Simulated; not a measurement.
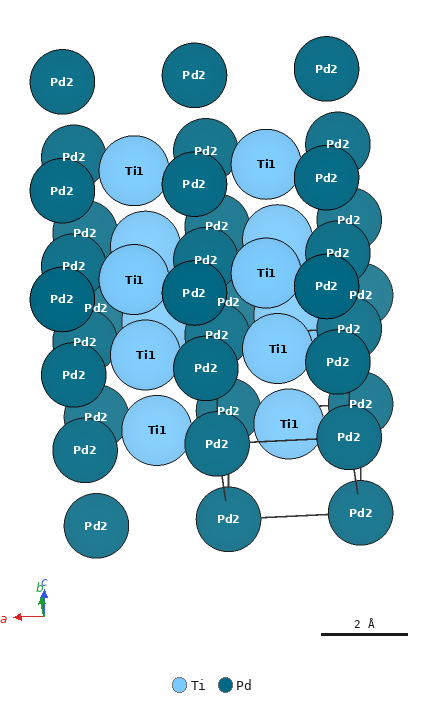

The input geometry (spheres-only view of the cell of the calculation, repeated 2 × 3 × 2, seen at an oblique angle; atoms are numbered from 1 in the order of the input). An atom can appear more than once, as a periodic image.

## Run report: TiPd, geometry relaxation

TiPd (2 atoms in the cell), computed with DFT LDA, scalar-relativistic, plane waves, PAW, no spin polarisation.

The structure derives from an entry of the Crystallography Open Database. Figures and captions count atoms from 1; the log counts them from 0 in places.

Log:
```
Engine: dft, aarch64-unknown-linux-gnu
Pseudopotentials: kind: paw
Pseudopotential: Ti, paw, valence charge 12, recommended cutoff 420 eV (normal), Ti.paw
Pseudopotential: Pd, paw, valence charge 18, recommended cutoff 420 eV (normal), Pd.paw
Functional definition: SPW92
  exchange = slater_x
  correlation = pw_c
Crystal: 2 atoms, lattice volume = 29.799 Å³
Basis set: ecut = 420 eV, 587 PW (Γ)
Bands: 19, of which v1, the nominal top of the filled ones, is band 15 counted from 1 (14 counted from 0)
Symmetry: 48 space group operations
Space group: Pm-3m (ITA 221), of the structure as read, at distance tolerance 3.1e-5 Å
k-points: 120 of 2744
Non-local potential: Ti, projectors of the file, l = 0: 3, l = 1: 2, l = 2: 3, l = 3: 1
Non-local potential: Pd, projectors of the file, l = 0: 2, l = 1: 2, l = 2: 2, l = 3: 1
PAW form: soft (Blöchl's): semilocal exchange-correlation on the pseudo side does not see the compensation charge
PAW frozen core: Ti, regenerated for the run's functional, and the local potential with it (the file was generated under x = pbe(κ = 0.804, μ = 0.2195149727645171), c = pbe(β = 0.06672455060314922))
PAW frozen core: Pd, regenerated for the run's functional, and the local potential with it (the file was generated under x = pbe(κ = 0.804, μ = 0.2195149727645171), c = pbe(β = 0.06672455060314922))
PAW one-centre angular grid: Ti, 590 points (default); XC on 64 Gauss nodes
PAW one-centre angular grid: Pd, 590 points (default); XC on 64 Gauss nodes
Initial density: superposition of atomic densities (neutral atoms: chi_scale 0, normalization atom), corrected by the library's trained network
Initial wavefunctions: pseudopotential atomic-orbital guess
Functional: x = slater, c = lda
SCF iter   1: F=—  HF=-9295.884751 eV  |F-HF|=—  |Δ(HF+E_count)|=         —  Δρ=1.14e-2  dr2=4.31e-2  ethr=1.77e-3  ⟨swp⟩=5.0  Hψ=9248  notcnv=0
preconditioner: auto → none  [metal: Δε(μ)=0.020 eV  Ē_g=4.884 eV  σ=0.100 eV  W_gap=0.11  n_scr=6 (ndim 8)  ℏωp=25.5 eV  f_vac=0.000  D(μ)=3.53/eV (n_scr^D=56)  sad-step TF]
SCF iter   2: F=—  HF=-9295.880093 eV  |F-HF|=—  |Δ(HF+E_count)|=   4.66e-3  Δρ=5.79e-3  dr2=1.35e-2  ethr=1.44e-4  ⟨swp⟩=2.0  Hψ=3563  notcnv=0
SCF iter   3: F=—  HF=-9295.878213 eV  |F-HF|=—  |Δ(HF+E_count)|=   1.88e-3  Δρ=1.08e-3  dr2=5.56e-4  ethr=4.51e-5  ⟨swp⟩=1.2  Hψ=2336  notcnv=0
SCF iter   4: F=—  HF=-9295.878160 eV  |F-HF|=—  |Δ(HF+E_count)|=   5.28e-5  Δρ=1.53e-4  dr2=4.75e-6  ethr=1.85e-6  ⟨swp⟩=2.0  Hψ=2791  notcnv=0
SCF iter   5: F=—  HF=-9295.878164 eV  |F-HF|=—  |Δ(HF+E_count)|=   4.47e-6  Δρ=1.50e-5  dr2=5.88e-8  ethr=1.58e-8  ⟨swp⟩=2.0  Hψ=3116  notcnv=0
SCF iter   6: F=-9295.878164 eV  HF=-9295.878164 eV  |F-HF|=7.06e-10  |Δ(HF+E_count)|=   8.46e-9  Δρ=2.43e-6  dr2=8.48e-10  ethr=1.96e-10  ⟨swp⟩=2.1  Hψ=7713  notcnv=0
SCF 1 converged in 6 iterations: F = -9295.878164 eV  dr2 = 8.48e-10
  greatest PAW one-centre occupation: 0.999 electrons in one spin orbital (limit 2), on the Ti atom at site 0 (counted from 0), in its partial waves of l = 0
relax step   1: F+E_penalty+E_count = -9295.87816417 eV  Δ(F+E_penalty+E_count) = +0.000e0 eV  max|allowed force component| = 1.952e-29 eV/Å  Δτ_max = 0.0000 Å  P = +0.191 GPa  Ω = 29.799 Å³  (6 SCF iters, dr2 threshold 1.00e-7 eV, accepted)
Crystal: 2 atoms, lattice volume = 29.853 Å³
Initial density: handed on by an earlier stage of this run
Initial wavefunctions: those handed on with the density
iter 1 solved again at ethr=9.35e-7 eV; its pass at ethr=3.10e-3 eV (dr2=2.80e-4 eV) is discarded
SCF iter   1: F=—  HF=-9295.878194 eV  |F-HF|=—  |Δ(HF+E_count)|=         —  Δρ=7.40e-4  dr2=2.89e-4  ethr=9.35e-7  ⟨swp⟩=1.0  Hψ=9413  notcnv=0
preconditioner: auto → none  [metal: Δε(μ)=0.018 eV  Ē_g=4.919 eV  σ=0.100 eV  W_gap=0.10  n_scr=6 (ndim 8)  ℏωp=25.4 eV  f_vac=0.000  D(μ)=3.64/eV (n_scr^D=56)]
SCF iter   2: F=—  HF=-9295.878163 eV  |F-HF|=—  |Δ(HF+E_count)|=   3.07e-5  Δρ=2.48e-4  dr2=3.19e-5  ethr=9.35e-7  ⟨swp⟩=1.0  Hψ=2285  notcnv=0
SCF iter   3: F=—  HF=-9295.878157 eV  |F-HF|=—  |Δ(HF+E_count)|=   6.40e-6  Δρ=5.84e-5  dr2=1.63e-6  ethr=1.06e-7  ⟨swp⟩=1.8  Hψ=2489  notcnv=0
iter 4 did not close the SCF: its close was put off for the readings that it lacked (scf_convergence_deferred on its scf_iter line)
SCF iter   4: F=-9295.878157 eV  HF=-9295.878157 eV  |F-HF|=2.40e-9  |Δ(HF+E_count)|=   1.80e-7  Δρ=9.28e-6  dr2=1.18e-8  ethr=5.43e-9  ⟨swp⟩=2.1  Hψ=2765  notcnv=0
iter 5 did not close the SCF: its close was put off for the readings that it lacked (scf_convergence_deferred on its scf_iter line)
SCF iter   5: F=-9295.878157 eV  HF=-9295.878157 eV  |F-HF|=4.47e-10  |Δ(HF+E_count)|=   1.35e-9  Δρ=1.32e-6  dr2=5.79e-10  ethr=3.93e-11  ⟨swp⟩=2.6  Hψ=4030  notcnv=0
SCF iter   6: F=-9295.878157 eV  HF=-9295.878157 eV  |F-HF|=7.28e-12  |Δ(HF+E_count)|=  4.37e-11  Δρ=1.63e-7  dr2=9.52e-12  ethr=1.93e-12  ⟨swp⟩=1.1  Hψ=5734  notcnv=0
SCF 2 converged in 6 iterations: F = -9295.878157 eV  dr2 = 9.52e-12
relax step   2: F+E_penalty+E_count = -9295.87815681 eV  Δ(F+E_penalty+E_count) = +7.362e-6 eV  max|allowed force component| = 3.221e-30 eV/Å  Δτ_max = 0.0000 Å  P = -0.142 GPa  Ω = 29.853 Å³  energy of the carried Pulay correction = -1.551e-5 eV  (6 SCF iters, dr2 threshold 9.12e-8 eV, accepted)
Crystal: 2 atoms, lattice volume = 29.830 Å³
iter 1 solved again at ethr=1.71e-7 eV; its pass at ethr=3.10e-3 eV (dr2=5.12e-5 eV) is discarded
SCF iter   1: F=—  HF=-9295.878178 eV  |F-HF|=—  |Δ(HF+E_count)|=         —  Δρ=3.16e-4  dr2=5.25e-5  ethr=1.71e-7  ⟨swp⟩=1.0  Hψ=9410  notcnv=0
preconditioner: auto → none  [metal: Δε(μ)=0.021 eV  Ē_g=4.914 eV  σ=0.100 eV  W_gap=0.12  n_scr=6 (ndim 8)  ℏωp=25.4 eV  f_vac=0.000  D(μ)=3.63/eV (n_scr^D=56)]
SCF iter   2: F=—  HF=-9295.878176 eV  |F-HF|=—  |Δ(HF+E_count)|=   2.17e-6  Δρ=1.06e-4  dr2=5.83e-6  ethr=1.71e-7  ⟨swp⟩=1.0  Hψ=2286  notcnv=0
SCF iter   3: F=—  HF=-9295.878174 eV  |F-HF|=—  |Δ(HF+E_count)|=   2.11e-6  Δρ=2.52e-5  dr2=3.02e-7  ethr=1.94e-8  ⟨swp⟩=1.8  Hψ=2491  notcnv=0
iter 4 did not close the SCF: its close was put off for the readings that it lacked (scf_convergence_deferred on its scf_iter line)
SCF iter   4: F=-9295.878174 eV  HF=-9295.878174 eV  |F-HF|=3.93e-10  |Δ(HF+E_count)|=   3.39e-8  Δρ=3.93e-6  dr2=2.10e-9  ethr=1.01e-9  ⟨swp⟩=2.1  Hψ=2762  notcnv=0
iter 5 did not close the SCF: its close was put off for the readings that it lacked (scf_convergence_deferred on its scf_iter line)
SCF iter   5: F=-9295.878174 eV  HF=-9295.878174 eV  |F-HF|=7.64e-11  |Δ(HF+E_count)|=  2.22e-10  Δρ=5.50e-7  dr2=9.83e-11  ethr=6.98e-12  ⟨swp⟩=2.6  Hψ=4092  notcnv=0
SCF iter   6: F=-9295.878174 eV  HF=-9295.878174 eV  |F-HF|=1.82e-12  |Δ(HF+E_count)|=  9.09e-12  Δρ=6.60e-8  dr2=1.58e-12  ethr=1.00e-12  ⟨swp⟩=1.0  Hψ=5043  notcnv=0
SCF 3 converged in 6 iterations: F = -9295.878174 eV  dr2 = 1.58e-12
relax step   3: F+E_penalty+E_count = -9295.87817364 eV  Δ(F+E_penalty+E_count) = -1.683e-5 eV  max|allowed force component| = 6.903e-31 eV/Å  Δτ_max = 0.0000 Å  P = -0.000 GPa  Ω = 29.830 Å³  energy of the carried Pulay correction = -8.893e-6 eV  (6 SCF iters, dr2 threshold 5.04e-8 eV, accepted)
Initial wavefunctions: pseudopotential atomic-orbital guess (no wavefunctions were taken with the density)
iter 1 solved again at ethr=4.49e-8 eV; its pass at ethr=3.10e-3 eV (dr2=1.35e-5 eV) is discarded
SCF iter   1: F=—  HF=-9295.878182 eV  |F-HF|=—  |Δ(HF+E_count)|=         —  Δρ=1.26e-6  dr2=1.32e-10  ethr=4.49e-8  ⟨swp⟩=3.0  Hψ=14976  notcnv=0
eigensolver tolerance schedule: the retry pair's looser diagonalisation over-reported the residual by 101985.95 of it (diagonalisation noise at an unbounded share of the residual, at the tolerance the schedule requests for it); recorded, not acted on — ethr = c·dr2/N_el stays at c = 1.0e-1
preconditioner: auto → none  [metal: Δε(μ)=0.020 eV  Ē_g=4.917 eV  σ=0.100 eV  W_gap=0.11  n_scr=6 (ndim 8)  ℏωp=25.4 eV  f_vac=0.000  D(μ)=3.63/eV (n_scr^D=56)]
SCF iter   2: F=—  HF=-9295.878184 eV  |F-HF|=—  |Δ(HF+E_count)|=   2.50e-6  Δρ=7.38e-7  dr2=1.11e-10  ethr=1.00e-12  ⟨swp⟩=2.9  Hψ=4741  notcnv=0
iter 3 did not close the SCF: its close was put off for the readings that it lacked (scf_convergence_deferred on its scf_iter line)
SCF iter   3: F=-9295.878184 eV  HF=-9295.878184 eV  |F-HF|=1.82e-12  |Δ(HF+E_count)|=  1.27e-11  Δρ=2.40e-7  dr2=8.59e-12  ethr=1.00e-12  ⟨swp⟩=1.0  Hψ=2280  notcnv=0
iter 4 did not close the SCF: its close was put off for the readings that it lacked (scf_convergence_deferred on its scf_iter line)
SCF iter   4: F=-9295.878184 eV  HF=-9295.878184 eV  |F-HF|=5.46e-12  |Δ(HF+E_count)|=  7.28e-12  Δρ=1.24e-7  dr2=3.77e-12  ethr=1.00e-12  ⟨swp⟩=1.0  Hψ=2280  notcnv=0
iter 5 did not close the SCF: its close was put off for the readings that it lacked (scf_convergence_deferred on its scf_iter line)
SCF iter   5: F=-9295.878184 eV  HF=-9295.878184 eV  |F-HF|=1.82e-12  |Δ(HF+E_count)|=  5.46e-12  Δρ=1.07e-8  dr2=5.86e-14  ethr=1.00e-12  ⟨swp⟩=1.0  Hψ=2280  notcnv=0
iter 6 did not close the SCF: its close was put off for the readings that it lacked (scf_convergence_deferred on its scf_iter line)
SCF iter   6: F=-9295.878184 eV  HF=-9295.878184 eV  |F-HF|=1.82e-12  |Δ(HF+E_count)|=  1.82e-12  Δρ=3.96e-9  dr2=7.31e-15  ethr=1.00e-12  ⟨swp⟩=1.0  Hψ=2280  notcnv=0
SCF iter   7: F=-9295.878184 eV  HF=-9295.878184 eV  |F-HF|=0.00e0  |Δ(HF+E_count)|=  1.82e-12  Δρ=1.54e-9  dr2=9.96e-16  ethr=1.00e-12  ⟨swp⟩=2.0  Hψ=5570  notcnv=0
SCF 4 converged in 7 iterations: F = -9295.878184 eV  dr2 = 9.96e-16
relax step   4: F+E_penalty+E_count = -9295.87818422 eV  Δ(F+E_penalty+E_count) = -1.058e-5 eV  max|allowed force component| = 1.578e-30 eV/Å  Δτ_max = 0.0000 Å  P = +0.000 GPa  Ω = 29.830 Å³  stress off target by 8.53e-5 GPa  SCF on the basis re-selected at this cell (its energy is not comparable with the rows above)  (7 SCF iters)
```

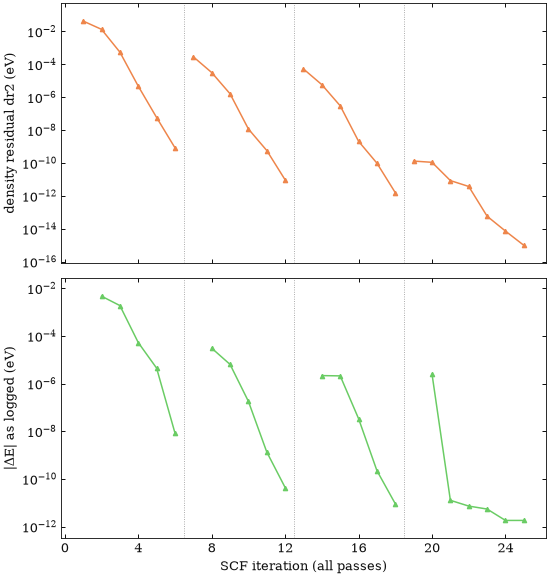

Convergence of the self-consistent field: density residual dr2 and size of the energy change against the SCF iteration. The dotted lines part the SCF passes of the relaxation: geometry steps, rejected trials and re-solves on a re-selected basis. The passes take 6, 6, 6 and 7 iterations.

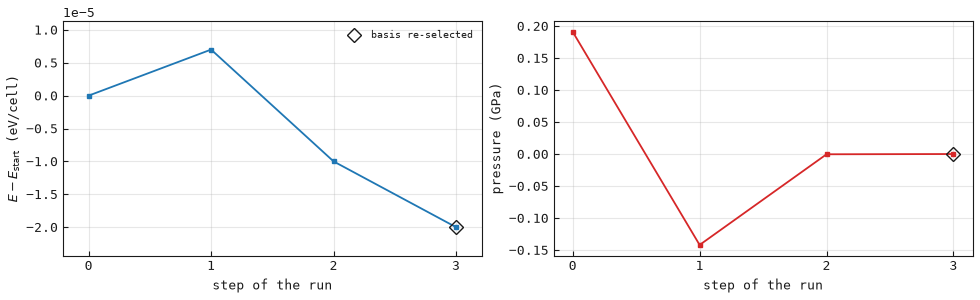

Progress of the relaxation, step by step (the first geometry is step 0 here and step 1 in the log). No atom moves by more than 0.005 Å relative to the cell. Cell: a = b = c 3.100 → 3.101 Å (0.0 %). Volume +0.1 %. The space group stays Pm-3m (No. 221). Over 2 geometry steps the energy falls by next to nothing (0.0 meV per cell of the calculation). All forces vanish by symmetry, so only the cell relaxes. Pressure: 0.19 GPa at the start and 0.00 GPa at the end. A last SCF at the same geometry on a re-selected plane-wave basis shifts the energy by next to nothing (0.0 meV per cell of the calculation).

```
basis re-selected at this cell: Δ(F+E_penalty+E_count) = -1.058e-5 eV, ΔP = +0.000 GPa vs the last step (what re-selecting the basis moved, of the pressure what is left beyond the Pulay correction that the steps carried, after the strain that the cell walked since its last selection, with what the two solves' SCF thresholds leave and, on support functions, any second-order correction that the steps lacked; it is no measure of the basis error at this ecutwfc). This SCF's stress stands 8.53e-5 GPa from its target on what of the cell is left free (relax.cell.stress_tol is 5.00e-2 GPa) and its largest allowed force component is 1.58e-30 eV/Å (relax.f_tol is 5.00e-3 eV/Å): within both
SCF converged after 7 iterations
Free energy (F): -9295.878184 eV
Harris-Foulkes:  -9295.878184 eV  (|F-HF|=0.00e0)
Internal energy: -9295.860028 eV  (E = F + TS)
E sigma→0 (E₀):  -9295.869106 eV
Entropy (-TS):   -0.018156 eV (-9.078 meV/atom)
Fermi energy:    18.248429 eV
--- Per-component energies (eV) ---
  E_band       = -292.112450
  E_kinetic    = 788.603435
  E_local      = -2612.420647  (includes V_loc(G=0)·N_el)
  E_nonlocal   = 232.301589
  E_hartree    = 1068.850819
  E_xc         = -266.389010
  E_vxc        = -335.630644  (∫ρ·V_xc dr)
  E_paw        = -4620.912615  (= ΣΔE_a)
  E_vpaw       = -502.668121  (= ΣTr[D̂ρ^β])
  E_aug_tail   = 0.000299  (compensation charges beyond the density's cutoff)
  E_ewald      = -3886.900583
  E_core_change = 1.006684  (= ΣΔE_core)
  E_smearing   = -0.018156  (= −TS)
  E_closure    = -0.000000  (closes the sum)
  Σ components = -9295.878184   (vs F -9295.878184, Δ=0.00e0)
--- Forces (eV/Å), atoms counted from 1 ---
  atom   1  Ti    -0.00000000    -0.00000000    -0.00000000
  atom   2  Pd     0.00000000    -0.00000000     0.00000000
  max |Σ_I F_I| component: 3.16e-30 eV/Å
--- Stress (GPa, compression-positive) ---
        0.000085      -0.000000      -0.000000
       -0.000000       0.000085      -0.000000
        0.000000      -0.000000       0.000085
  P = ⅓ Tr σ = 0.0001 GPa (0.001 kbar)
--- Band table (eV; the first three rows and the last of 120) ---
  k-point 0: bands = ["-66.9428", "-38.5636", "-32.7001", "-32.7001", "-32.7001", "-15.0214", "-15.0214", "-15.0214", "10.5527", "12.6206", "12.6206", "14.9766", "14.9766", "14.9766", "18.7254", "18.7254", "20.5883", "20.5883", "20.5883"]
  k-point 1: bands = ["-66.9426", "-38.5628", "-32.7026", "-32.6998", "-32.6998", "-15.0326", "-15.0210", "-15.0210", "10.6520", "12.6581", "12.6820", "14.9594", "14.9594", "14.9960", "18.6613", "18.7491", "20.4431", "20.4431", "20.5554"]
  k-point 2: bands = ["-66.9421", "-38.5608", "-32.7097", "-32.6990", "-32.6990", "-15.0636", "-15.0197", "-15.0197", "10.9420", "12.7673", "12.8593", "14.9122", "14.9122", "15.0517", "18.4777", "18.8073", "20.0807", "20.0807", "20.4625"]
  k-point 119: bands = ["-66.9324", "-38.5040", "-32.7478", "-32.7478", "-32.7478", "-15.1947", "-15.1947", "-15.1947", "13.5465", "13.5465", "13.5465", "16.2473", "16.2473", "16.3554", "16.3554", "16.3554", "20.7783", "20.7783", "25.3586"]
--- Relaxed structure (3 steps of the walk, 3 accepted, 1 SCFs on fresh bases) ---
  F+E_penalty+E_count = -9295.87818422 eV   max|allowed force component| = 1.578e-30 eV/Å   (the final SCF, on the basis selected at the relaxed cell)
  cell:  # Å, volume = 29.8297 Å³
    - [3.101340563186047, -4.012354050806742e-36, 3.611118645726067e-35]
    - [-4.012354050806742e-36, 3.101340563186047, 0.0]
    - [3.611118645726067e-35, 6.018531076210112e-36, 3.101340563186047]
  atoms:
    - { symbol: Ti, position: [0.5, 0.5, 0.5] }
    - { symbol: Pd, position: [-5.885318725568994e-49, -1.5166350871717733e-38, 6.066540348685256e-38] }
```

Trajectory as extended XYZ (Å, eV, eV/Å), 4 frames, from step=1 to step=4:
```
2
Lattice="3.1003 0.0000 0.0000 0.0000 3.1003 0.0000 0.0000 0.0000 3.1003" Properties=species:S:1:pos:R:3:forces:R:3 step=1 energy=-9295.87816 pressure_GPa=0.19
Ti    1.5501    1.5501    1.5501    0.0000   0.0000   0.0000
Pd    0.0000    0.0000    0.0000    0.0000   0.0000   0.0000
2
Lattice="3.1021 0.0000 0.0000 0.0000 3.1021 0.0000 0.0000 0.0000 3.1021" Properties=species:S:1:pos:R:3:forces:R:3 step=2 energy=-9295.87816 pressure_GPa=-0.14
Ti    1.5511    1.5511    1.5511    0.0000   0.0000   0.0000
Pd    0.0000    0.0000    0.0000    0.0000   0.0000   0.0000
2
Lattice="3.1013 0.0000 0.0000 0.0000 3.1013 0.0000 0.0000 0.0000 3.1013" Properties=species:S:1:pos:R:3:forces:R:3 step=3 energy=-9295.87817 pressure_GPa=-0.00
Ti    1.5507    1.5507    1.5507    0.0000   0.0000   0.0000
Pd    0.0000    0.0000    0.0000    0.0000   0.0000   0.0000
2
Lattice="3.1013 0.0000 0.0000 0.0000 3.1013 0.0000 0.0000 0.0000 3.1013" Properties=species:S:1:pos:R:3:forces:R:3 step=4 energy=-9295.87818 pressure_GPa=0.00
Ti    1.5507    1.5507    1.5507    0.0000   0.0000   0.0000
Pd    0.0000    0.0000    0.0000    0.0000   0.0000   0.0000
```

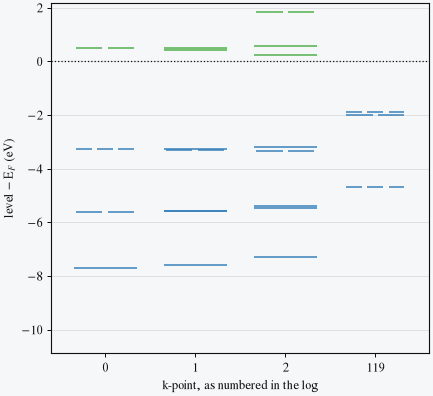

Kohn–Sham levels near the Fermi level (dotted) at the few k-points that the log prints; levels within 0.02 eV of each other stand side by side. The system is metallic on the full mesh.

This output came from the following input.

The input:
```yaml
crystal:
  lattice:
    - [3.100269434, 0.0, 0.0]
    - [0.0, 3.100269434, 0.0]
    - [0.0, 0.0, 3.100269434]
  atoms:
    - { symbol: Ti, position: [0.5, 0.5, 0.5] }
    - { symbol: Pd, position: [0.0, 0.0, 0.0] }
basis:
  ecutwfc: 420
kpoints:
  mp_grid: { grid: [14, 14, 14] }
hamiltonian:
  xc: lda
scf:
  occupations: { method: gaussian, width: 0.1 }
output:
  forces: true
  stress: true
  eigenvalues: true
relax:
  adjacent_minimum: "off"
  f_tol: 0.005
  max_steps: 80
  cell: { stress_tol: 0.05 }
```

Run as:
```bash
dft run input.yaml --threads 1 --pin off --max-ram 3072MiB --backend cpu --events-out ev --progress --plain --runs-dir out
```

Results in brief:

| quantity | value |
| --- | --- |
| outcome | converged |
| space group (tolerance 0.01 Å) | Pm-3m (221) |
| electrons treated | 30 |
| free energy | −9295.8782 eV |
| Fermi energy | 18.248 eV |
| gap on the k-point mesh | none (metallic) |
| pressure | 0.00 GPa |
| final volume | 29.83 Å³ |
| largest force (length of the vector) at the end | under 0.001 eV/Å |
| final cell | a = 3.101 Å, b = 3.101 Å, c = 3.101 Å, α = 90.00°, β = 90.00°, γ = 90.00° |
| hardware | 1 thread of Arm Neoverse V1, 24 GiB of memory available, shared host |
| wall time | 15 s |
| peak memory | 0.35 GiB |
